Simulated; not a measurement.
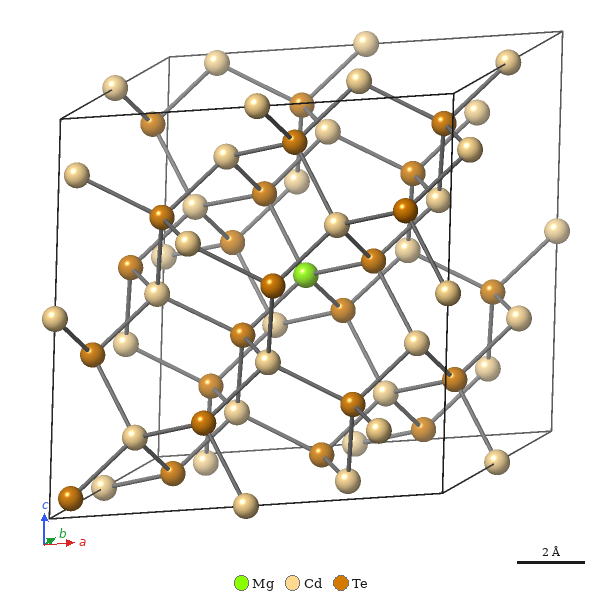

Structure drawing (ball-and-stick), viewed slightly off an axis. The lines enclose the supercell; boundary atoms appear with their images. The host is CdTe, in a cell of 48 sites, and the cell carries a charge of -1.

> How does this supercell depart from the perfect host?

Magnesium on a cadmium site (a substitutional impurity). It is bonded to four Te in a tetrahedral arrangement at about 2.8 Å.

Level of theory: DFT PBE, scalar-relativistic, plane waves, PAW. Settings were a kinetic-energy cutoff of 420 eV, k-grid 2×2×2, Gaussian smearing of 0.01 eV, collinear spins.

> Does the calculation give a net moment?

No net moment in this solution.

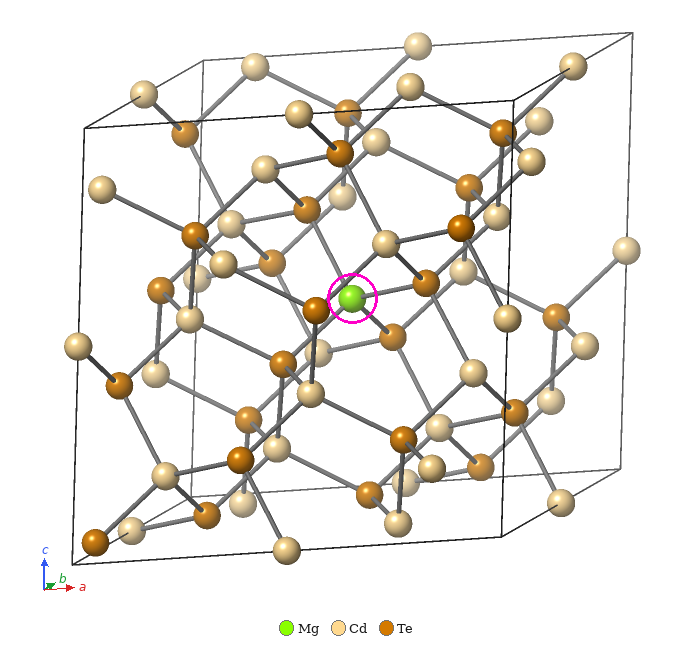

The same cell with a ring at the defect's site.

The atoms were relaxed in the host's cell with DFT PBE, scalar-relativistic, plane waves, PAW.

The PBE relaxation behind this (48 atoms in its input) took 7.5 min of wall time on 4 threads of Intel Xeon 6975P-C (Granite Rapids), with a peak memory of 7.8 GiB. The machine was shared with other jobs. The program was a development build.
